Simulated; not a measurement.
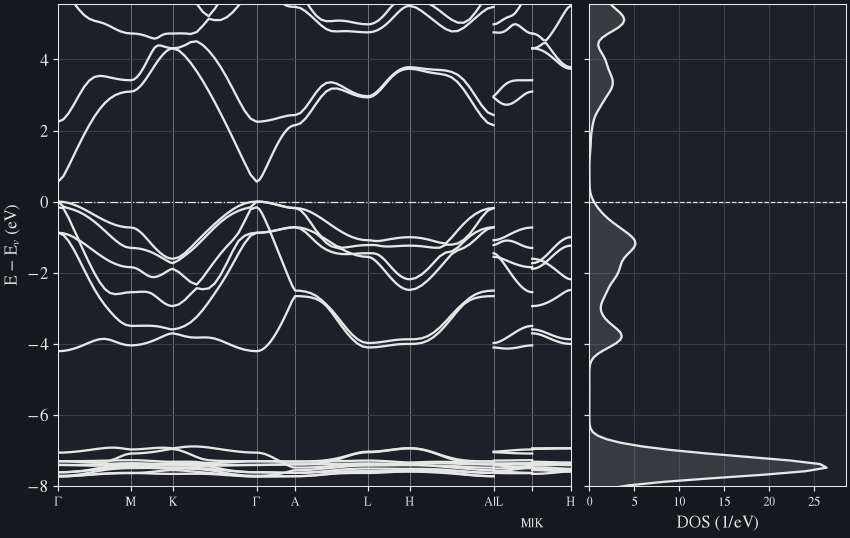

Band structure and density of states. Energies are counted from the top of the valence band. The DOS curve is built from the levels of the k mesh with Gaussians 0.55 eV wide, which also blur the band edges; ripples of that width can come from the mesh.

Question: Which system does the plot belong to?
A. Cd2SeS, space group P3m1, 4 atoms in the cell (a = 4.298 Å, c = 7.008 Å (hexagonal axes)); PBEsol
B. cubic perovskite-type CsPbBr3, space group Pm-3m (No. 221), 5 atoms in the cell (cubic a = 5.870 Å); r2SCAN
C. BaTiO3, space group Amm2, 5 atoms in the primitive cell (a = 3.99 Å, b = 4.02 Å, c = 4.02 Å, α = 89.83°, β = 90.00°, γ = 90.00°); r2SCAN
D. wurtzite GaN, space group P6_3mc (No. 186), 4 atoms in the cell (a = 3.180 Å, c = 5.166 Å (hexagonal axes)); LDA

Answer: A. A semiconductor. The gap along this path is 0.56 eV and direct: both edges lie at Γ. Two bands meet at the valence-band top at Γ: it is doubly degenerate (spin aside). The next level lies only 0.16 eV lower. The top valence band spans 1.7 eV and the lowest conduction band 3.8 eV. A hexagonal (primitive) lattice: the path Γ–M–K–Γ–A–L–H–A|L–M|K–H runs through the special points of its Brillouin zone.

Level of theory: PBEsol, built-in PAW, no spin polarisation, no spin-orbit coupling, 7×7×4 k mesh, 420 eV cutoff, Fermi-Dirac smearing of 0.05 eV.

Spin-orbit coupling is left out, which matters for Se. The PAW data sets were made with another functional. LDA, GGA and most meta-GGA functionals understate gaps. The cell comes from a database of computed structures, and whether it is the stable form of this composition wasn't checked.

Wall times: LDA band structure (4 atoms), 9.4 s on 2 threads; PBEsol band structure (4 atoms), 22 s on one thread; r2SCAN band structure (2 runs, 5 atoms), 34 to 49 s each on 2 threads. They ran on various Arm Neoverse and Intel Xeon processors. Launch command of the longest: `dft run input.yaml --threads 2 --pin off --max-ram 5632MiB --backend cpu --events-out ev --progress --plain --runs-dir out`. The times give a sense of scale, and aren't a controlled comparison. The hosts were shared, so the times are rough. The program was a development build.
